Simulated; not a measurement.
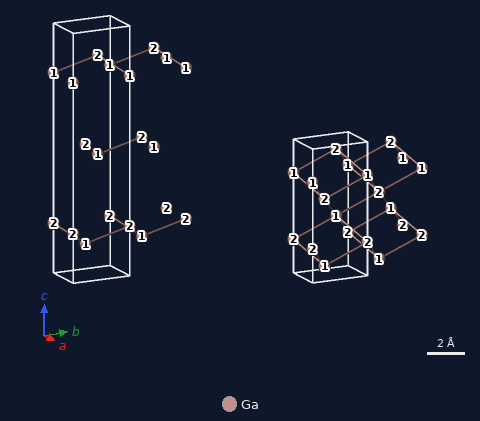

Two geometries of crystalline Ga (set up in R-3m) (coarse preliminary run), drawn at one scale. One is the start of a relaxation, the other its converged end. Style: ball-and-stick. Shown: the conventional cell (3 times the calculation's cell), repeated 1 × 2 × 1 with one cell outlined, slightly off an axis. Lengths and directions refer to the drawn axes.

The calculation used DFT r2SCAN, scalar-relativistic, plane waves, PAW. Set-up: plane-wave cutoff 500 eV; k-point mesh 6 × 6 × 6; occupations gaussian; smearing width 0.1 eV; no spin polarisation; cell and atoms relaxed; force threshold 0.0325 eV/Å; at most 70 steps.

### Which one is relaxed?

The right one is the relaxed one. Case: 3 of 3 Li taken out, relaxed. The largest moves relative to the cell, 0.38 Å, are those of Ga1 and Ga2. Ga2 goes along +c. Cell: a = b 4.328 → 4.193 Å (−3.1 %), c 13.763 → 7.372 Å (−46.4 %). Volume −49.7 %. Among the contacts that change: Ga1–Ga2 4.471 → 2.715 Å, Ga1–Ga2 (another image) 2.649 → 2.715 Å. New near contacts form: Ga1–Ga2 (4.47 → 2.71 Å). Among the angles between lasting bonds that change: Ga2–Ga1–Ga2 109.6° → 101.1°. The space group stays R-3m (No. 166). The energy falls by 673 meV per atom in 16 accepted moves (17 points after the start). Largest force component: 0.36 eV/Å at the start, under 0.0001 eV/Å at the end. Pressure: −3.77 GPa at the start and −0.08 GPa at the end. At 1 point the geometry stayed and the basis and grid were re-selected for the new cell (energy shift of 1.1 meV per atom at most each time).

The r2SCAN cell relaxation behind this (2 atoms in its input) took 87 s of wall time on 2 threads of Arm Neoverse V1, with a peak memory of 0.65 GiB. The command was `dft run input.yaml --threads 2 --pin off --max-ram 5120MiB --backend cpu --events-out ev --progress --plain --runs-dir out`. The host was shared with other jobs. The program was a development build.
